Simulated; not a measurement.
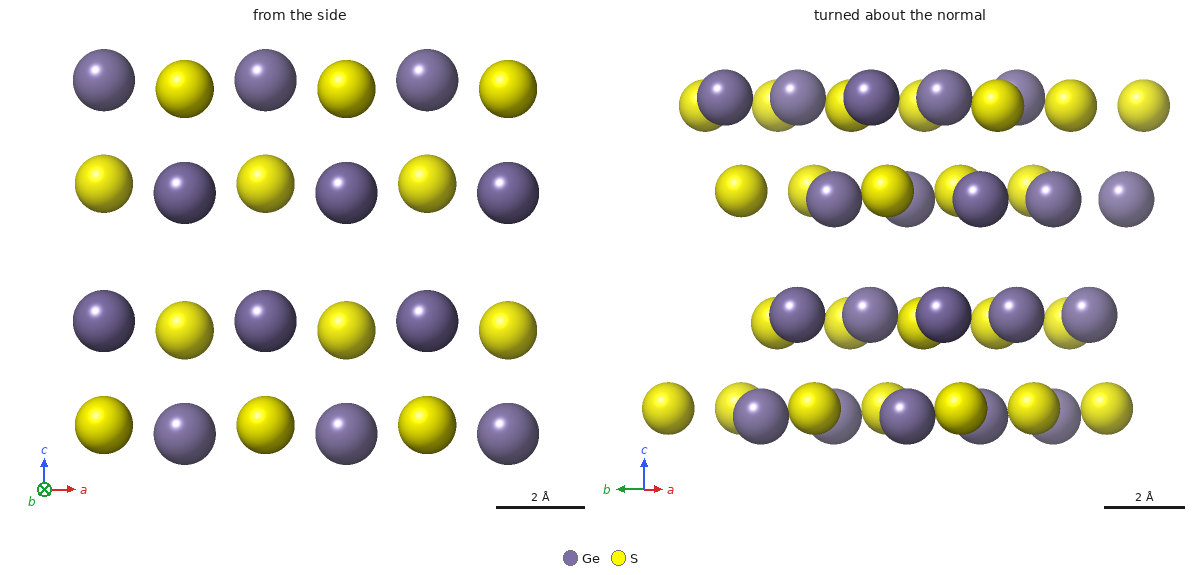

A spheres-only picture of a periodic slab, seen from the side and turned about the normal. The surface normal points up in side views; the vacuum is left out. 3×2 cells are drawn in the plane, with atoms at the edges repeated.

The cell holds 4 Ge, 4 S.

> Which atoms form the outer planes?

The top face ends in Ge and S, the bottom face in Ge and S. The two faces are alike.

> Read the thickness off the scale bar.

About 8 Å from the lowest to the highest atom.

> State the number of planes and their content from above.

Four planes: GeS / GeS / GeS / GeS.

The cell started as a structure based on an entry of the Crystallography Open Database, from which, or from its relaxed cell, a slab was cut. The atoms were relaxed in a fixed cell with the program, DFT PBE+D3(BJ), scalar-relativistic, plane waves, PAW.

Time and hardware: the PBE+D3(BJ) relaxation behind this (8 atoms in its input) took 82 s on 2 threads of AMD EPYC 9R45 (Zen 5), with a peak memory of 1.4 GiB. The host was shared with other jobs. The program was a development build.
